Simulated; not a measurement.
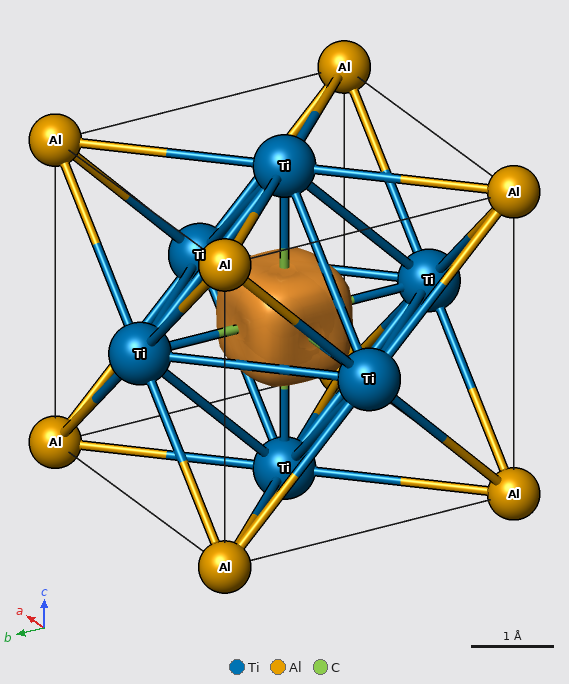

Ti₃AlC. Isosurface of the electron localisation function at 0.75 (orange), seen at an oblique angle. Core shells and regions of very low density are left out. Sticks mark near contacts.

Space group Pm-3m; a structure from a database of computed crystals, not necessarily the ambient phase; computed without spin polarisation.

These are results of DFT PBE+D3(BJ), scalar-relativistic, plane waves, PAW, not measurements.

Where are the electrons localised?

Answer. The surface consists of one region wrapped around C (its valence shell), counted in one cell of 5 atoms. Regions shared between cells count once.

Values along the shortest contacts:
Ti–C (2.07 Å): the ELF peaks at about 0.75 in the valence shell of C, 0.6 Å from its nucleus, and is about 0.20 at the midpoint. Ti–Ti (2.92 Å): the ELF is about 0.25 at the midpoint (no localised pair shows between them).

Timing: the PBE+D3(BJ) cell relaxation behind this (5 atoms in its input) took 29 s (wall time) on one thread of Intel Xeon at 2.7 GHz, with a peak memory of 0.41 GiB. The host was shared with other jobs. The program was a development build.
